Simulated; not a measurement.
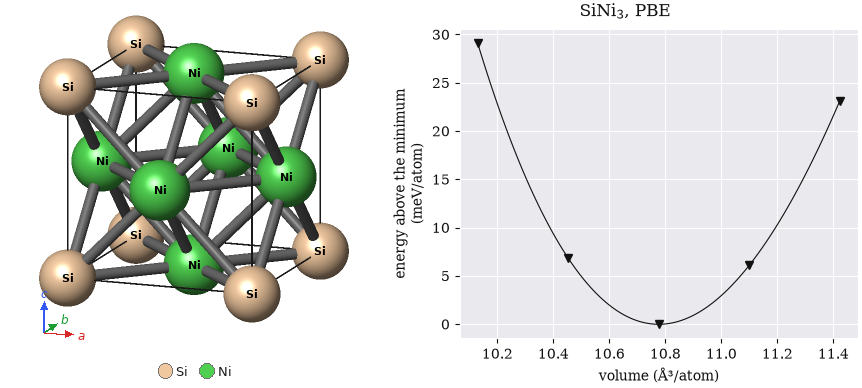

The figure shows the energy above the minimum against volume for SiNi₃, space group Pm-3m (No. 221). The conventional cell is drawn beside the plot.

Starting cell:
```
CELL_PARAMETERS angstrom
3.50627 0.00000 0.00000
0.00000 3.50627 0.00000
0.00000 0.00000 3.50627
ATOMIC_POSITIONS crystal
Si 0.00000 0.00000 0.00000
Ni 0.00000 0.50000 0.50000
Ni 0.50000 0.00000 0.50000
Ni 0.50000 0.50000 0.00000
```

How it was computed, with an electronic-structure code: third-order Birch-Murnaghan fit to density functional energies at scaled volumes of the given relaxed cell, shape and atoms relaxed at each volume (as far as symmetry leaves them free); energies count from the fitted minimum; plane waves with PAW datasets, Γ-centred k mesh. Level: PBE, no spin polarisation.

wave cutoff 420 eV; k mesh 12×12×12; occupations Gaussian; smearing width 0.1 eV.

From this curve and the settings, what does the calculation give for the pressure at the same points?

The pressure falls from 15.32 GPa at volume 10.130 Å³/atom to −10.82 GPa at 11.423 Å³/atom, and changes sign near 10.78 Å³/atom.

```csv
volume (Å³/atom),pressure (GPa)
10.130,15.32
10.453,7.01
10.776,0.01
11.100,-5.88
11.423,-10.82
```

Caveats: no spin polarisation, a magnetic state may lie lower.

Wall-clock times with 4 atoms in the input, where recorded: PBE single point (4 runs), 2.9 to 4.6 s each on one thread of Intel Xeon 6975P-C (Granite Rapids); PBE cell relaxation, 18 s on one thread of Intel Xeon Platinum 8581C (Emerald Rapids). Each time covers all that its run computed. The hosts were shared with other jobs. The program was a development build.
